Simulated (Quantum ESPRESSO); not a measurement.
# Electronic-structure run of TiTe2 (part 1 of 2)

- system: TiTe2 (P-3m1, 3 atoms in the cell)
- method: Kohn-Sham DFT of a periodic cell, PBEsol, GBRV 1.5 PBEsol, no spin polarisation (Quantum ESPRESSO 7.5)

The structure derives from an entry of the Crystallography Open Database.

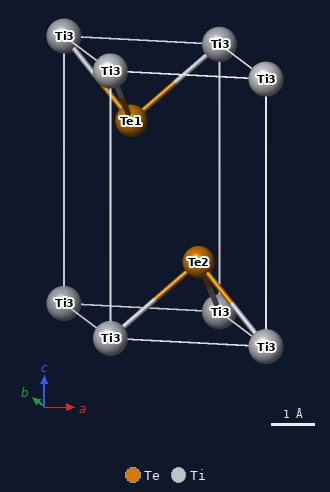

The structure as given in the input (ball-and-stick view of the cell of the calculation, seen slightly off an axis; atoms are numbered from 1 in the order of the input). Near neighbours in the crystal (not all of them lie inside the picture): Te has 3 Ti at 2.77 Å; Ti has 6 Te at 2.77 Å.

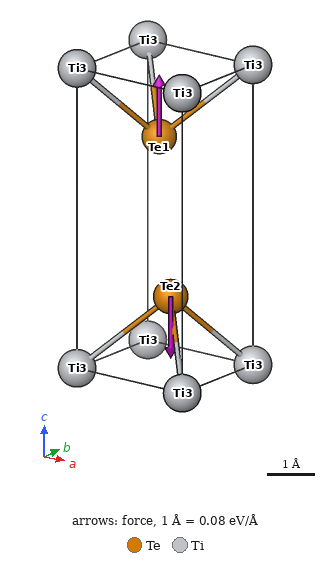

Forces on the atoms as pink arrows (ball-and-stick view of the cell of the calculation, seen slightly off an axis; atoms are numbered from 1 in the order of the input). The largest act on Te1, Te2 (0.11 eV/Å). The geometry is not a stationary point of this energy.

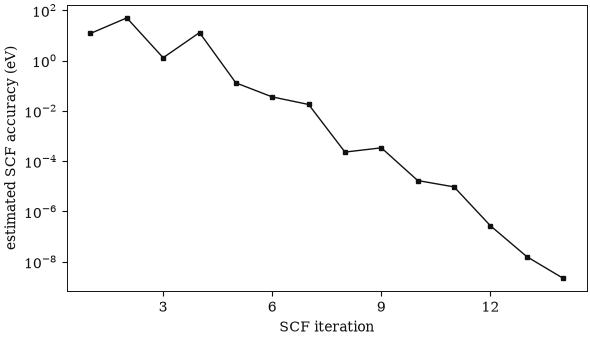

Convergence of the self-consistent field: estimated SCF accuracy against the iteration. The field takes 14 iterations in all.

The input that produced these results follows, with the program's output.

**Input file**
```
&CONTROL
  calculation = 'scf'
  prefix = 'pwscf'
  outdir = './tmp'
  pseudo_dir = './pseudo'
  tprnfor = .true.
  tstress = .true.
  disk_io = 'low'
/
&SYSTEM
  ibrav = 0
  celldm(1) = 8
  nat = 3
  ntyp = 2
  ecutwfc = 45
  ecutrho = 360
  nbnd = 19
  occupations = 'smearing'
  smearing = 'fd'
  degauss = 0.00367493
/
&ELECTRONS
  conv_thr = 6d-10
  electron_maxstep = 120
  mixing_beta = 0.5
/
ATOMIC_SPECIES
Te   127.6000 te_pbesol_v1.uspp.F.UPF
Ti    47.8670 ti_pbesol_v1.4.uspp.F.UPF
CELL_PARAMETERS alat
  0.8921869465889   0.0000000000000   0.0000000000000
 -0.4460934732945   0.7726565606724   0.0000000000000
  0.0000000000000   0.0000000000000   1.5349300447273
ATOMIC_POSITIONS crystal
Te     0.3333333333    0.6666666667    0.7372000000
Te     0.6666666667    0.3333333333    0.2628000000
Ti     0.0000000000    0.0000000000    0.0000000000
K_POINTS automatic
8 8 4 0 0 0
```

**File bands.in**
```
&CONTROL
  calculation = 'bands'
  prefix = 'pwscf'
  outdir = './tmp'
  pseudo_dir = './pseudo'
  disk_io = 'low'
  verbosity = 'high'
/
&SYSTEM
  ibrav = 0
  celldm(1) = 8
  nat = 3
  ntyp = 2
  ecutwfc = 45
  ecutrho = 360
  nbnd = 19
  occupations = 'smearing'
  smearing = 'fd'
  degauss = 0.00367493
/
&ELECTRONS
  conv_thr = 1d-08
  electron_maxstep = 120
  mixing_beta = 0.5
  diago_full_acc = .true.
  startingwfc = 'random'
/
ATOMIC_SPECIES
Te   127.6000 te_pbesol_v1.uspp.F.UPF
Ti    47.8670 ti_pbesol_v1.4.uspp.F.UPF
CELL_PARAMETERS alat
  0.8921869465889   0.0000000000000   0.0000000000000
 -0.4460934732945   0.7726565606724   0.0000000000000
  0.0000000000000   0.0000000000000   1.5349300447273
ATOMIC_POSITIONS crystal
Te     0.3333333333    0.6666666667    0.7372000000
Te     0.6666666667    0.3333333333    0.2628000000
Ti     0.0000000000    0.0000000000    0.0000000000
K_POINTS crystal
60
 0.0000000000  0.0000000000  0.0000000000 1
 0.0625000000  0.0000000000  0.0000000000 1
 0.1250000000  0.0000000000  0.0000000000 1
 0.1875000000  0.0000000000  0.0000000000 1
 0.2500000000  0.0000000000  0.0000000000 1
 0.3125000000  0.0000000000  0.0000000000 1
 0.3750000000  0.0000000000  0.0000000000 1
 0.4375000000  0.0000000000  0.0000000000 1
 0.5000000000  0.0000000000  0.0000000000 1
 0.4583333333  0.0833333333  0.0000000000 1
 0.4166666667  0.1666666667  0.0000000000 1
 0.3750000000  0.2500000000  0.0000000000 1
 0.3333333333  0.3333333333  0.0000000000 1
 0.2962962963  0.2962962963  0.0000000000 1
 0.2592592593  0.2592592593  0.0000000000 1
 0.2222222222  0.2222222222  0.0000000000 1
 0.1851851852  0.1851851852  0.0000000000 1
 0.1481481481  0.1481481481  0.0000000000 1
 0.1111111111  0.1111111111  0.0000000000 1
 0.0740740741  0.0740740741  0.0000000000 1
 0.0370370370  0.0370370370  0.0000000000 1
 0.0000000000  0.0000000000  0.0000000000 1
 0.0000000000  0.0000000000  0.1250000000 1
 0.0000000000  0.0000000000  0.2500000000 1
 0.0000000000  0.0000000000  0.3750000000 1
 0.0000000000  0.0000000000  0.5000000000 1
 0.0625000000  0.0000000000  0.5000000000 1
 0.1250000000  0.0000000000  0.5000000000 1
 0.1875000000  0.0000000000  0.5000000000 1
 0.2500000000  0.0000000000  0.5000000000 1
 0.3125000000  0.0000000000  0.5000000000 1
 0.3750000000  0.0000000000  0.5000000000 1
 0.4375000000  0.0000000000  0.5000000000 1
 0.5000000000  0.0000000000  0.5000000000 1
 0.4666666667  0.0666666667  0.5000000000 1
 0.4333333333  0.1333333333  0.5000000000 1
 0.4000000000  0.2000000000  0.5000000000 1
 0.3666666667  0.2666666667  0.5000000000 1
 0.3333333333  0.3333333333  0.5000000000 1
 0.3030303030  0.3030303030  0.5000000000 1
 0.2727272727  0.2727272727  0.5000000000 1
 0.2424242424  0.2424242424  0.5000000000 1
 0.2121212121  0.2121212121  0.5000000000 1
 0.1818181818  0.1818181818  0.5000000000 1
 0.1515151515  0.1515151515  0.5000000000 1
 0.1212121212  0.1212121212  0.5000000000 1
 0.0909090909  0.0909090909  0.5000000000 1
 0.0606060606  0.0606060606  0.5000000000 1
 0.0303030303  0.0303030303  0.5000000000 1
 0.0000000000  0.0000000000  0.5000000000 1
 0.5000000000  0.0000000000  0.5000000000 1
 0.5000000000  0.0000000000  0.3750000000 1
 0.5000000000  0.0000000000  0.2500000000 1
 0.5000000000  0.0000000000  0.1250000000 1
 0.5000000000  0.0000000000  0.0000000000 1
 0.3333333333  0.3333333333  0.0000000000 1
 0.3333333333  0.3333333333  0.1250000000 1
 0.3333333333  0.3333333333  0.2500000000 1
 0.3333333333  0.3333333333  0.3750000000 1
 0.3333333333  0.3333333333  0.5000000000 1
```

Launch command:
```bash
OMP_NUM_THREADS=1 mpirun -n 2 pw.x -nk 2 -in pw.in > pw.out
OMP_NUM_THREADS=1 mpirun -n 2 pw.x -nk 2 -in bands.in > bands.out
```

**Output**
```
This program is part of the open-source Quantum ESPRESSO suite
     for quantum simulation of materials; please cite
         "P. Giannozzi et al., J. Phys.:Condens. Matter 21 395502 (2009);
         "P. Giannozzi et al., J. Phys.:Condens. Matter 29 465901 (2017);
         "P. Giannozzi et al., J. Chem. Phys. 152 154105 (2020);
          URL
     in publications or presentations arising from this work. More details at

     Message from routine setup:
     using ibrav=0 with symmetry is DISCOURAGED, use correct ibrav instead

     K-points division:     npool     =       2
     Subspace diagonalization in iterative solution of the eigenvalue problem:
     a serial algorithm will be used

     G-vector sticks info
     --------------------
     sticks:   dense  smooth     PW     G-vecs:    dense   smooth      PW
     Sum        1261     637    187                62475    22097    3599

     Using Slab Decomposition

     bravais-lattice index     =            0
     lattice parameter (alat)  =       8.0000  a.u.
     unit-cell volume          =     541.7525 (a.u.)^3
     number of atoms/cell      =            3
     number of atomic types    =            2
     number of electrons       =        24.00
     number of Kohn-Sham states=           19
     kinetic-energy cutoff     =      45.0000  Ry
     charge density cutoff     =     360.0000  Ry
     scf convergence threshold =      6.0E-10
     mixing beta               =       0.5000
     number of iterations used =            8  plain     mixing
     Exchange-correlation= SLA  PW   PSX  PSC
                           (   1   4  10   8   0   0   0)

     celldm(1)=   8.000000  celldm(2)=   0.000000  celldm(3)=   0.000000
     celldm(4)=   0.000000  celldm(5)=   0.000000  celldm(6)=   0.000000

     crystal axes: (cart. coord. in units of alat)
               a(1) = (   0.892187   0.000000   0.000000 )
               a(2) = (  -0.446093   0.772657   0.000000 )
               a(3) = (   0.000000   0.000000   1.534930 )

     reciprocal axes: (cart. coord. in units 2 pi/alat)
               b(1) = (  1.120841  0.647118 -0.000000 )
               b(2) = (  0.000000  1.294236  0.000000 )
               b(3) = (  0.000000 -0.000000  0.651495 )

     PseudoPot. # 1 for Te read from file:
     te_pbesol_v1.uspp.F.UPF
     Pseudo is Ultrasoft + core correction, Zval =  6.0
     Generated by new atomic code, or converted to UPF format
     Using radial grid of  891 points,  5 beta functions with:
                l(1) =   0
                l(2) =   0
                l(3) =   1
                l(4) =   1
                l(5) =   2
     Q(r) pseudized with  6 coefficients,  rinner =    1.800   1.800   1.800
                                                       1.800   1.800

     PseudoPot. # 2 for Ti read from file:
     ti_pbesol_v1.4.uspp.F.UPF
     Pseudo is Ultrasoft + core correction, Zval = 12.0
     Generated by new atomic code, or converted to UPF format
     Using radial grid of  851 points,  6 beta functions with:
                l(1) =   0
                l(2) =   0
                l(3) =   1
                l(4) =   1
                l(5) =   2
                l(6) =   2
     Q(r) pseudized with  6 coefficients,  rinner =    1.000   1.000   1.000
                                                       1.000   1.000

     atomic species   valence    mass     pseudopotential
     Te                6.00   127.60000     Te( 1.00)
     Ti               12.00    47.86700     Ti( 1.00)

     12 Sym. Ops., with inversion, found

   Cartesian axes

     site n.     atom                  positions (alat units)
         1        Te     tau(   1) = (  -0.0000000   0.5151044   1.1315504  )
         2        Te     tau(   2) = (   0.4460935   0.2575522   0.4033796  )
         3        Ti     tau(   3) = (   0.0000000   0.0000000   0.0000000  )

     number of k points=    35  Fermi-Dirac smearing, width (Ry)=  0.0037
                       cart. coord. in units 2pi/alat
        k(    1) = (   0.0000000   0.0000000   0.0000000), wk =   0.0078125
        k(    2) = (   0.0000000   0.0000000   0.1628739), wk =   0.0156250
        k(    3) = (   0.0000000   0.0000000  -0.3257477), wk =   0.0078125
        k(    4) = (   0.0000000   0.1617795   0.0000000), wk =   0.0468750
        k(    5) = (   0.0000000   0.1617795   0.1628739), wk =   0.0468750
        k(    6) = (   0.0000000   0.1617795  -0.3257477), wk =   0.0468750
        k(    7) = (   0.0000000   0.3235590   0.0000000), wk =   0.0468750
        k(    8) = (   0.0000000   0.3235590   0.1628739), wk =   0.0468750
        k(    9) = (   0.0000000   0.3235590  -0.3257477), wk =   0.0468750
        k(   10) = (   0.0000000   0.4853385   0.0000000), wk =   0.0468750
        k(   11) = (   0.0000000   0.4853385   0.1628739), wk =   0.0468750
        k(   12) = (   0.0000000   0.4853385  -0.3257477), wk =   0.0468750
        k(   13) = (   0.0000000  -0.6471180   0.0000000), wk =   0.0234375
        k(   14) = (   0.0000000  -0.6471180   0.1628739), wk =   0.0468750
        k(   15) = (   0.0000000  -0.6471180  -0.3257477), wk =   0.0234375
        k(   16) = (   0.1401052   0.2426693   0.0000000), wk =   0.0468750
        k(   17) = (   0.1401052   0.2426693   0.1628739), wk =   0.0937500
        k(   18) = (   0.1401052   0.2426693  -0.3257477), wk =   0.0468750
        k(   19) = (   0.1401052   0.4044488   0.0000000), wk =   0.0937500
        k(   20) = (   0.1401052   0.4044488   0.1628739), wk =   0.0937500
        k(   21) = (   0.1401052   0.4044488  -0.3257477), wk =   0.0937500
        k(   22) = (   0.1401052   0.5662283   0.0000000), wk =   0.0937500
        k(   23) = (   0.1401052   0.5662283   0.1628739), wk =   0.0937500
        k(   24) = (   0.1401052   0.5662283  -0.3257477), wk =   0.0937500
        k(   25) = (   0.2802103   0.4853385   0.0000000), wk =   0.0468750
        k(   26) = (   0.2802103   0.4853385   0.1628739), wk =   0.0937500
        k(   27) = (   0.2802103   0.4853385  -0.3257477), wk =   0.0468750
        k(   28) = (   0.2802103   0.6471180   0.0000000), wk =   0.0468750
        k(   29) = (   0.2802103   0.6471180   0.1628739), wk =   0.0937500
        k(   30) = (   0.2802103   0.6471180  -0.3257477), wk =   0.0468750
        k(   31) = (   0.0000000   0.1617795  -0.1628739), wk =   0.0468750
        k(   32) = (   0.0000000   0.3235590  -0.1628739), wk =   0.0468750
        k(   33) = (   0.0000000   0.4853385  -0.1628739), wk =   0.0468750
        k(   34) = (  -0.1401052   0.4044488  -0.1628739), wk =   0.0937500
        k(   35) = (  -0.1401052   0.5662283  -0.1628739), wk =   0.0937500

     Dense  grid:    62475 G-vectors     FFT dimensions: (  45,  45,  75)

     Smooth grid:    22097 G-vectors     FFT dimensions: (  32,  32,  54)

     Check: negative core charge=   -0.000002

     Initial potential from superposition of free atoms

     starting charge      22.9996, renormalised to      24.0000

     negative rho (up, down):  7.642E-04 0.000E+00
     Starting wfcs are   18 randomized atomic wfcs +    1 random wfcs

     Self-consistent Calculation

     iteration #  1     ecut=    45.00 Ry     beta= 0.50
     Davidson diagonalization with overlap
     ethr =  1.00E-02,  avg # of iterations =  4.8

     negative rho (up, down):  5.484E-04 0.000E+00

     total energy              =    -171.70930006 Ry
     estimated scf accuracy    <       0.86103855 Ry

     iteration #  2     ecut=    45.00 Ry     beta= 0.50
     Davidson diagonalization with overlap
     ethr =  3.59E-03,  avg # of iterations =  2.7

     negative rho (up, down):  6.231E-04 0.000E+00

     total energy              =    -171.86238829 Ry
     estimated scf accuracy    <       3.70346987 Ry

     iteration #  3     ecut=    45.00 Ry     beta= 0.50
     Davidson diagonalization with overlap
     ethr =  3.59E-03,  avg # of iterations =  2.1

     negative rho (up, down):  6.452E-04 0.000E+00

     total energy              =    -172.12665110 Ry
     estimated scf accuracy    <       0.09753698 Ry

     iteration #  4     ecut=    45.00 Ry     beta= 0.50
     Davidson diagonalization with overlap
     ethr =  4.06E-04,  avg # of iterations =  3.5

     negative rho (up, down):  5.950E-04 0.000E+00

     total energy              =    -172.11246205 Ry
     estimated scf accuracy    <       0.94603384 Ry

     iteration #  5     ecut=    45.00 Ry     beta= 0.50
     Davidson diagonalization with overlap
     ethr =  4.06E-04,  avg # of iterations =  1.7

     negative rho (up, down):  5.748E-04 0.000E+00

     total energy              =    -172.17217217 Ry
     estimated scf accuracy    <       0.00939510 Ry

     iteration #  6     ecut=    45.00 Ry     beta= 0.50
     Davidson diagonalization with overlap
     ethr =  3.91E-05,  avg # of iterations =  4.1

     negative rho (up, down):  5.676E-04 0.000E+00

     total energy              =    -172.17187633 Ry
     estimated scf accuracy    <       0.00261173 Ry

     iteration #  7     ecut=    45.00 Ry     beta= 0.50
     Davidson diagonalization with overlap
     ethr =  1.09E-05,  avg # of iterations =  3.1

     negative rho (up, down):  5.656E-04 0.000E+00
```

Run time: the PBEsol band structure behind this (3 atoms in its input) took 97 s of wall time on 2 MPI ranks of AMD EPYC (Zen 3). The host was shared, so the time is rough.
